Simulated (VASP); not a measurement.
# Dielectric calculation, with input and output: WO$_{3}$ (part 1 of 2)

WO$_{3}$ (P6/mmm, 12 atoms in the cell), computed with Kohn-Sham DFT of a periodic cell, PBE, VASP PAW PBE potentials, recommended, no spin polarisation (VASP 6.6.1).

The structure derives from an entry of the Crystallography Open Database. It belongs to a series of runs on one base structure; here: grid = ENCUT=400 k=4x4x6 EDIFF=1e-08 PREC=Accurate LREAL=False SIGMA=0.01.

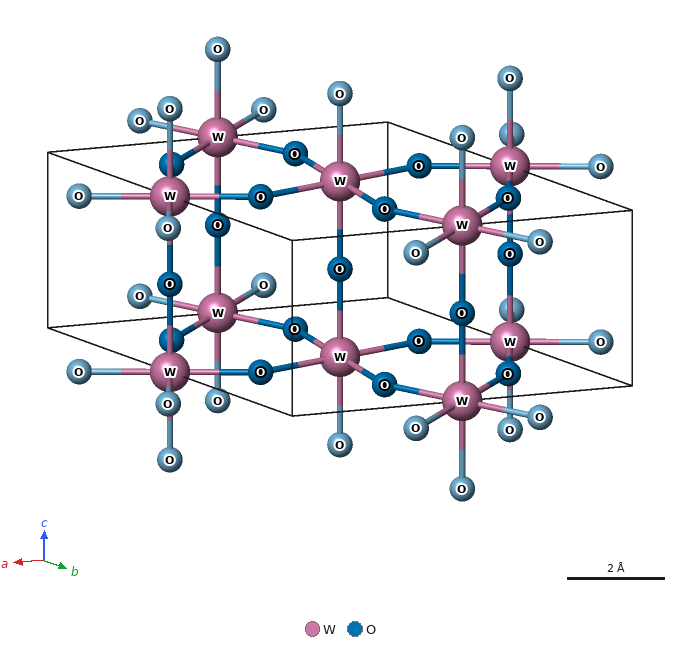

*The input geometry (ball-and-stick view of the cell of the calculation, seen at an oblique angle; neighbours outside the cell are drawn fainter).*

INCAR:
```
PREC = Accurate ; ENCUT = 400
EDIFF = 1E-8 ; ISMEAR = 0
SIGMA = 0.01 ; LREAL = False
LASPH = True ; NELM = 100
ALGO = Normal ; ISIF = 2
LWAVE = False ; LCHARG = False
GGA = PE ; LEPSILON = True
```

KPOINTS:
```
Automatic mesh
0
Gamma
  4 4 6
```

POSCAR:
```
WO3
1.0
    7.2980000000      0.0000000000      0.0000000000
   -3.6490000000      6.3202533968      0.0000000000
    0.0000000000      0.0000000000      3.8990000000
W O
3 9
Direct
    0.0000000000      0.5000000000      0.0000000000
    0.5000000000      0.5000000000      0.0000000000
    0.5000000000      0.0000000000      0.0000000000
    0.4240000000      0.2120000000      0.0000000000
    0.2120000000      0.7880000000      0.0000000000
    0.7880000000      0.5760000000      0.0000000000
    0.5760000000      0.7880000000      0.0000000000
    0.7880000000      0.2120000000      0.0000000000
    0.2120000000      0.4240000000      0.0000000000
    0.0000000000      0.5000000000      0.5000000000
    0.5000000000      0.5000000000      0.5000000000
    0.5000000000      0.0000000000      0.5000000000
```

Run on 1 thread of Intel Xeon (Sapphire Rapids), 128 GiB of memory available, shared host.

Launch command:
```bash
cat potpaw_PBE.64/W_sv/POTCAR potpaw_PBE.64/O/POTCAR > POTCAR
mpirun -np 1 vasp_std > vasp.out
```

OSZICAR:
```
N       E                     dE             d eps       ncg     rms          rms(c)
DAV:   1     0.982461019388E+03    0.98246E+03   -0.49478E+04  1968   0.143E+03
DAV:   2    -0.585087402194E+02   -0.10410E+04   -0.10029E+04  2162   0.454E+02
DAV:   3    -0.134905578829E+03   -0.76397E+02   -0.75678E+02  2118   0.131E+02
DAV:   4    -0.136585615580E+03   -0.16800E+01   -0.16744E+01  2072   0.207E+01
DAV:   5    -0.136625702258E+03   -0.40087E-01   -0.40012E-01  2056   0.312E+00    0.815E+01
DAV:   6    -0.110275888496E+03    0.26350E+02   -0.13707E+02  2068   0.624E+01    0.209E+01
DAV:   7    -0.109503670782E+03    0.77222E+00   -0.14961E+01  1949   0.196E+01    0.195E+01
DAV:   8    -0.108952810384E+03    0.55086E+00   -0.33112E+00  2109   0.116E+01    0.413E+00
DAV:   9    -0.108831934544E+03    0.12088E+00   -0.34774E-01  2048   0.354E+00    0.943E-01
DAV:  10    -0.108830078248E+03    0.18563E-02   -0.32145E-02  2238   0.101E+00    0.454E-01
[... 112 further cycles ...]
RMM:   5    -0.492097168426E+01   -0.22416E-01   -0.34961E-03  3225   0.243E-01    0.669E-02
RMM:   6    -0.492571799781E+01   -0.47463E-02   -0.35804E-04  3299   0.736E-02    0.281E-02
RMM:   7    -0.492763775153E+01   -0.19198E-02   -0.44527E-05  3075   0.285E-02    0.734E-03
RMM:   8    -0.492800360495E+01   -0.36585E-03   -0.53877E-06  3255   0.103E-02    0.304E-03
RMM:   9    -0.492825378786E+01   -0.25018E-03   -0.10026E-06  3107   0.431E-03    0.120E-03
RMM:  10    -0.492833332824E+01   -0.79540E-04   -0.21985E-07  3207   0.197E-03    0.387E-04
RMM:  11    -0.492831451272E+01    0.18816E-04    0.51342E-07  3427   0.743E-04    0.196E-04
RMM:  12    -0.492831818621E+01   -0.36735E-05   -0.38062E-08  3403   0.259E-04    0.360E-05
RMM:  13    -0.492831755530E+01    0.63090E-06    0.20161E-07  2634   0.787E-05    0.123E-05
RMM:  14    -0.492831651740E+01    0.10379E-05   -0.11896E-07   967   0.316E-05    0.408E-06
```

Parts of OUTCAR:
```
PREC = Accurate
   ENCUT = 400
   EDIFF = 1E-8
   ISMEAR = 0
   LREAL = False
   LASPH = True
   NELM = 100
   ISIF = 2
   GGA = PE
   LEPSILON = True

 Found     16 irreducible k-points:

 Following reciprocal coordinates:
            Coordinates               Weight
  0.000000  0.000000  0.000000      1.000000
  0.250000 -0.000000  0.000000      6.000000
  0.500000 -0.000000  0.000000      3.000000
  0.250000  0.250000  0.000000      6.000000
  0.000000  0.000000  0.166667      2.000000
  0.250000 -0.000000  0.166667     12.000000
   k-points           NKPTS =     16   k-points in BZ     NKDIM =     16   number of bands    NBANDS=     57
   number of dos      NEDOS =    301   number of ions     NIONS =     12
   total plane-waves  NPLWV =  64512
   dimension x,y,z NGX =    48 NGY =   48 NGZ =   28
   dimension x,y,z NGXF=    96 NGYF=   96 NGZF=   56
   ions per type =               3   9
   NGX,Y,Z   is equivalent  to a cutoff of  10.93, 10.93, 11.94 a.u.
   NGXF,Y,Z  is equivalent  to a cutoff of  21.87, 21.87, 23.88 a.u.
 SYSTEM =  unknown system
   PREC   = accura    normal or accurate (medium, high low for compatibility)
   ISTART =      0    job   : 0-new  1-cont  2-samecut
   ICHARG =      2    charge: 1-file 2-atom 10-const
   ISPIN  =      1    spin polarized calculation?
   LNONCOLLINEAR =      F non collinear calculations
   LSORBIT =      F    spin-orbit coupling
   LASPH  =      T    aspherical Exc in radial PAW
   ENCUT  =  400.0 eV  29.40 Ry    5.42 a.u.  11.90 11.90  6.36*2*pi/ulx,y,z
   NELM   =    100;   NELMIN=  2; NELMDL= -5     # of ELM steps
   EDIFF  = 0.1E-07   stopping-criterion for ELM
   LREAL  =      F    real-space projection
   EDIFFG = 0.1E-06   stopping-criterion for IOM
   NSW    =      0    number of steps for IOM
   IBRION =     -1    ionic relax: 0-MD 1-quasi-New 2-CG
   NFREE  =      0    steps in history (QN), initial steepest desc. (CG)
   ISIF   =      2    stress and relaxation
   ISYM   =      2    0-nonsym 1-usesym 2-fastsym
   POTIM  = 0.5000    time-step for ionic-motion
   TEBEG  =    0.0;   TEEND  =   0.0 temperature during run
   PSTRESS=    0.0 pullay stress
   NELECT =      96.0000    total number of electrons
   NUPDOWN=      -1.0000    fix difference up-down
   EMIN   =  10.00;   EMAX   =-10.00  energy-range for DOS
   EFERMI =   0.00;   METHOD = LEGACY
   ISMEAR =     0;   SIGMA  =   0.01  broadening in eV -4-tet -1-fermi 0-gaus
   EFERMI_NEDOS =   21; number of points for ismear=-14 and -15
   IALGO  =     38    algorithm
   IMIX   =      4    mixing-type and parameters
     AMIX     =   0.40;   BMIX     =  1.00
     AMIX_MAG =   1.60;   BMIX_MAG =  1.00
  volume/ion in A,a.u.               =      14.99       101.14
  Fermi-wavevector in a.u.,A,eV,Ry     =   1.328010  2.509575 23.995382  1.763611
  Thomas-Fermi vector in A             =   2.457280
   LORBIT       =      0    0 simple, 1 ext, 2 COOP (PROOUT), +10 PAW based schemes
   GGA     = PE    functional components
   LHFCALC =     F    Hartree Fock is set to
   AEXX    =    0.0000 exact exchange contribution
   IVDW    =     0    specifies the selected vdW correction
   LEPSILON=     T    determine dielectric tensor
   LRPA    =     F    only Hartree local field effects (RPA)
 non-spin polarized calculation
 Gauss-broadening in eV      SIGMA  =   0.01
  energy-cutoff  :      400.00
  volume of cell :      179.84
 maximum number of plane-waves:      3295
 NGX is ok and might be reduce to    48
   NGX = 23   NGY = 23   NGZ = 13

--------------------------------------- Ionic step        1  -------------------------------------------

 number of electron      96.0000015 magnetization

 E-fermi :   0.9533     XC(G=0):  -9.1389     alpha+bet : -8.5662

 val. band max:        0.8806844426   @ k =   0.0000   0.0000   0.5000
 cond. band min:       1.4916597467   @ k =   0.0000   0.0000   0.0000
 fundamental gap:      0.6109753041
 Fermi energy:         0.9532882194

 k-point     1 :       0.0000    0.0000    0.0000
  band No.  band energies     occupation
      1     -74.0275      2.00000
      2     -74.0254      2.00000
      3     -74.0254      2.00000
      4     -38.3329      2.00000
      5     -38.3199      2.00000
      6     -38.3199      2.00000
      7     -38.2364      2.00000
      8     -38.1959      2.00000
      9     -38.1959      2.00000
     10     -38.1353      2.00000
     11     -38.1276      2.00000
     12     -38.1276      2.00000
     13     -17.7549      2.00000
     14     -17.2442      2.00000
     15     -17.2442      2.00000
     16     -16.5193      2.00000
     17     -16.5193      2.00000
     18     -16.5026      2.00000
     19     -15.7612      2.00000
     20     -15.6760      2.00000
     21     -15.6760      2.00000
     22      -6.3358      2.00000
     23      -6.1467      2.00000
     24      -6.1467      2.00000
     25      -4.9565      2.00000
     26      -3.0619      2.00000
     27      -2.8476      2.00000
     28      -2.8476      2.00000
     29      -2.4069      2.00000
     30      -2.0711      2.00000
     31      -1.9579      2.00000
     32      -1.9412      2.00000
     33      -1.9412      2.00000
     34      -1.6994      2.00000
     35      -1.6994      2.00000
     36      -1.6316      2.00000
     37      -1.6316      2.00000
     38      -0.7633      2.00000
     39      -0.7633      2.00000
     40      -0.6270      2.00000
     41      -0.4607      2.00000
     42      -0.4607      2.00000
     43      -0.3796      2.00000
     44      -0.3796      2.00000
     45      -0.2207      2.00000
     46      -0.0609      2.00000
     47      -0.0178      2.00000
     48      -0.0178      2.00000
     49       1.4917      0.00000
     50       1.6053      0.00000
     51       1.6053      0.00000
     52       3.3209      0.00000
     53       3.3209      0.00000
     54       4.9715      0.00000
     55       5.0810      0.00000
     56       5.0810      0.00000
     57       5.2357      0.00000

 k-point     2 :       0.2500   -0.0000    0.0000
  band No.  band energies     occupation
      1     -74.0273      2.00000
      2     -74.0257      2.00000
      3     -74.0254      2.00000
      4     -38.3247      2.00000
      5     -38.3091      2.00000
      6     -38.3067      2.00000
      7     -38.2460      2.00000
      8     -38.2155      2.00000
      9     -38.2000      2.00000
     10     -38.1344      2.00000
     11     -38.1286      2.00000
     12     -38.1276      2.00000
     13     -17.6258      2.00000
     14     -17.1831      2.00000
     15     -17.0687      2.00000
     16     -16.5455      2.00000
     17     -16.5148      2.00000
     18     -16.4872      2.00000
     19     -16.0131      2.00000
     20     -15.9327      2.00000
     21     -15.6996      2.00000
     22      -6.2319      2.00000
     23      -5.6942      2.00000
     24      -5.5267      2.00000
     25      -4.7357      2.00000
     26      -2.9919      2.00000
     27      -2.8882      2.00000
     28      -2.8590      2.00000
     29      -2.8105      2.00000
     30      -2.6766      2.00000
     31      -2.4567      2.00000
     32      -2.4306      2.00000
     33      -1.9839      2.00000
     34      -1.7219      2.00000
     35      -1.6240      2.00000
     36      -1.6021      2.00000
     37      -1.2907      2.00000
     38      -0.8538      2.00000
     39      -0.7905      2.00000
     40      -0.7129      2.00000
     41      -0.6847      2.00000
     42      -0.6692      2.00000
     43      -0.4344      2.00000
     44      -0.4176      2.00000
     45      -0.3007      2.00000
     46      -0.1382      2.00000
     47      -0.1295      2.00000
     48      -0.0285      2.00000
     49       1.5647      0.00000
     50       2.2939      0.00000
     51       2.2992      0.00000
     52       3.5143      0.00000
     53       3.7572      0.00000
     54       4.5731      0.00000
     55       4.6587      0.00000
     56       5.0467      0.00000
     57       5.2737      0.00000

 k-point     3 :       0.5000   -0.0000    0.0000
  band No.  band energies     occupation
      1     -74.0268      2.00000
      2     -74.0261      2.00000
      3     -74.0254      2.00000
      4     -38.3233      2.00000
      5     -38.2794      2.00000
      6     -38.2713      2.00000
      7     -38.2704      2.00000
      8     -38.2552      2.00000
      9     -38.2031      2.00000
     10     -38.1328      2.00000
     11     -38.1302      2.00000
     12     -38.1276      2.00000
     13     -17.5049      2.00000
     14     -16.9664      2.00000
     15     -16.7586      2.00000
     16     -16.6667      2.00000
     17     -16.4526      2.00000
     18     -16.4199      2.00000
     19     -16.3855      2.00000
     20     -16.3795      2.00000
     21     -15.7022      2.00000
     22      -6.2236      2.00000
     23      -4.4474      2.00000
     24      -4.3515      2.00000
     25      -4.3252      2.00000
     26      -4.0282      2.00000
     27      -3.8469      2.00000
     28      -3.6036      2.00000
     29      -2.9424      2.00000
     30      -2.6357      2.00000
     31      -2.6189      2.00000
     32      -2.3308      2.00000
     33      -2.0308      2.00000
     34      -1.9736      2.00000
     35      -1.8282      2.00000
     36      -1.5469      2.00000
     37      -1.2560      2.00000
     38      -1.1533      2.00000
     39      -1.0513      2.00000
     40      -0.7960      2.00000
     41      -0.7583      2.00000
     42      -0.5535      2.00000
     43      -0.5218      2.00000
     44      -0.3970      2.00000
     45      -0.3051      2.00000
     46      -0.0408      2.00000
     47       0.0089      2.00000
     48       0.0560      2.00000
     49       1.5667      0.00000
     50       3.4548      0.00000
     51       3.5264      0.00000
     52       3.5403      0.00000
     53       3.5737      0.00000
     54       3.6476      0.00000
     55       4.4257      0.00000
     56       4.9315      0.00000
     57       5.0440      0.00000

 k-point     4 :       0.2500    0.2500    0.0000
  band No.  band energies     occupation
      1     -74.0268      2.00000
      2     -74.0261      2.00000
      3     -74.0254      2.00000
      4     -38.3079      2.00000
      5     -38.3077      2.00000
      6     -38.2710      2.00000
      7     -38.2707      2.00000
      8     -38.2350      2.00000
      9     -38.2104      2.00000
     10     -38.1328      2.00000
     11     -38.1302      2.00000
     12     -38.1276      2.00000
     13     -17.4243      2.00000
     14     -17.1574      2.00000
     15     -16.7427      2.00000
     16     -16.6784      2.00000
     17     -16.5002      2.00000
     18     -16.4035      2.00000
     19     -16.3987      2.00000
     20     -15.9741      2.00000
     21     -15.9620      2.00000
     22      -5.7147      2.00000
     23      -5.5671      2.00000
     24      -4.4239      2.00000
     25      -4.1620      2.00000
     26      -4.1048      2.00000
     27      -3.5154      2.00000
     28      -2.8649      2.00000
     29      -2.7735      2.00000
     30      -2.6585      2.00000
     31      -2.5816      2.00000
     32      -2.4662      2.00000
     33      -2.3748      2.00000
     34      -2.2084      2.00000
     35      -1.9722      2.00000
     36      -1.5112      2.00000
     37      -1.1721      2.00000
     38      -1.0235      2.00000
     39      -0.8226      2.00000
     40      -0.7540      2.00000
     41      -0.6574      2.00000
     42      -0.6424      2.00000
     43      -0.6033      2.00000
     44      -0.4775      2.00000
     45      -0.2992      2.00000
     46      -0.2873      2.00000
     47      -0.1444      2.00000
     48       0.1382      2.00000
     49       2.2354      0.00000
```
